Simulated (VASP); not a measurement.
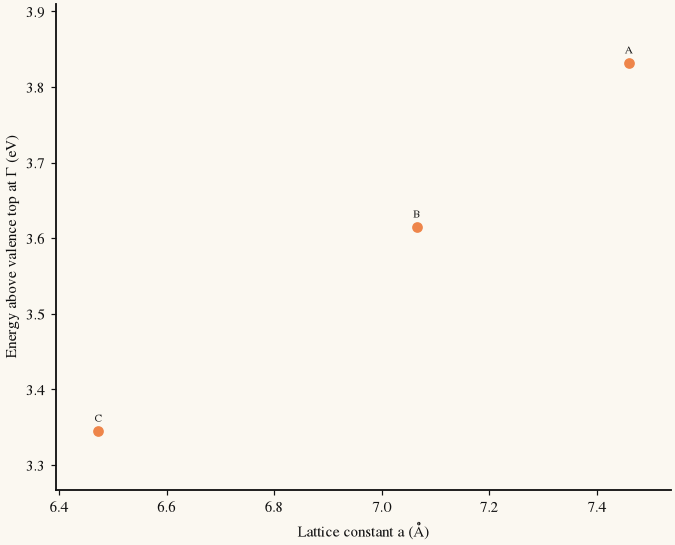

Lowest conduction level at Γ, counted from the valence-band top at Γ, for three rocksalt crystals against the lattice constant, each in its database cell. All by VASP with LDA, without spin-orbit coupling, no moments; potentials: VASP PAW LDA potentials, release 64 (I, Na_pv); VASP PAW LDA potentials, release 64 (I, K_sv); VASP PAW LDA potentials, release 64 (Cs_sv, I).

Which letter is which compound? They are NaI, CsI and KI.

A is CsI; B is KI; C is NaI.

How does the value at Γ change from Na to Cs?

NaI 3.35, KI 3.62 and CsI 3.83 eV: it rises at each step to the heavier element.

| compound | a (Å) | k mesh | Γ (eV) |
| --- | --- | --- | --- |
| NaI | 6.473 | 7×7×7 | 3.35 |
| KI | 7.066 | 8×8×8 | 3.62 |
| CsI | 7.459 | 6×6×6 | 3.83 |

LDA, GGA and most meta-GGA functionals understate gaps. Spin-orbit coupling is left out, which matters for Cs and I. The usual form of CsI is CsCl-type. The cell was derived from a database entry in an earlier step, so it needn't be the measured one. The cells aren't all at rest for this functional, so they lie at different pressures.

Wall-clock times with 2 atoms in the input: LDA single point, 9.8 s; LDA band structure (2 runs), 83 to 84 s each. They ran on one MPI rank of Intel Xeon 6975P-C (Granite Rapids) or Intel Xeon Platinum 8488C (Sapphire Rapids). The times give a sense of scale, and aren't a controlled comparison. The hosts were shared, so the times are rough.
